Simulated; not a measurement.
A periodic structure is given below.

```
CELL_PARAMETERS angstrom
4.28533 0.00000 0.00000
0.00000 4.28533 0.00000
0.00000 0.00000 10.99069
ATOMIC_POSITIONS crystal
Sn 0.50000 0.00000 0.37223
Sn 0.00000 0.50000 0.62777
Se 0.50000 0.00000 0.61604
Se 0.00000 0.50000 0.38396
```

Question: Describe what this structure looks like.

Answer: The solid is SnSe. The cell has 4 atoms, namely 2 Sn, 2 Se. The polyhedra are SnSe5 square pyramids; they share corners and edges. The neighbours of Sn are five Se in a distorted square pyramidal arrangement at 2.68 to 3.03 Å. Each Se atom is coordinated by five Sn in a distorted square pyramidal arrangement at 2.68 to 3.03 Å. The contacts within bonding distance build SnSe layers parallel to (001).

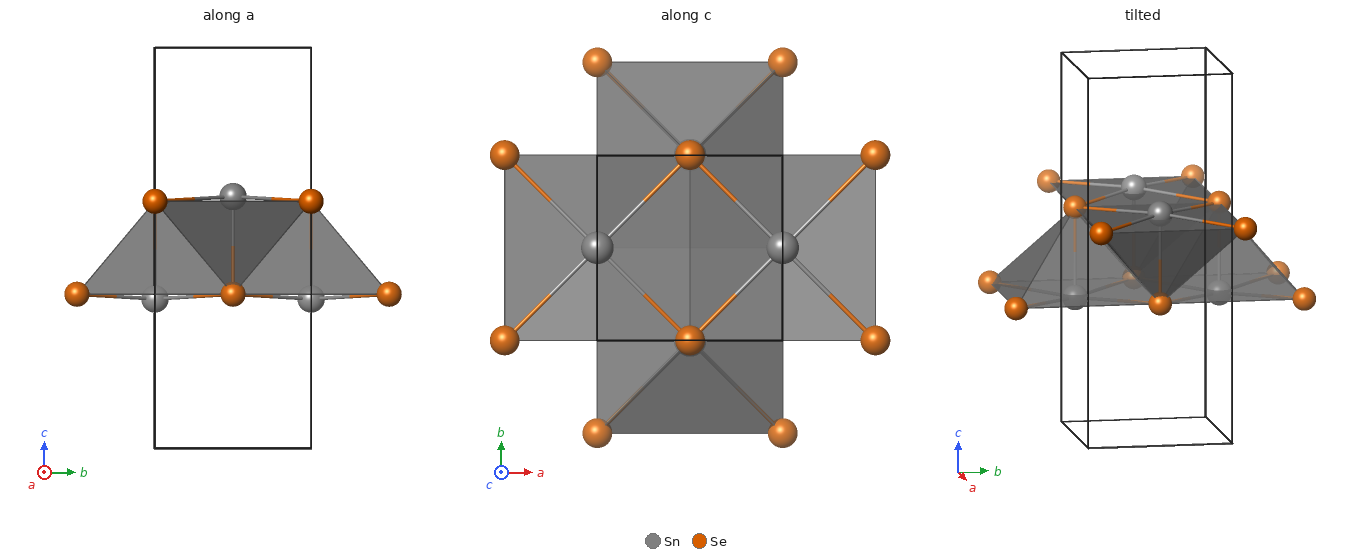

Structure drawing (polyhedral), viewed along the a axis, along the c axis and slightly off an axis. One simulation cell is framed, with atoms on its boundary repeated. Some neighbours outside the box are added. Colours: tin grey, selenium orange.

Provenance: a structure listed in the Materials Project. Earlier steps of the study may have refined or changed the cell and positions. The program was used for an electronic-structure calculation on it.

The PBE+D3(BJ) single point behind this (4 atoms in its input) needed 24 s (wall time) on one thread of Arm Neoverse V1. Command: `dft run input.yaml --threads 1 --pin off --max-ram 2560MiB --backend cpu --events-out ev --progress --plain --runs-dir out`. The host was shared with other jobs. The program was a development build.
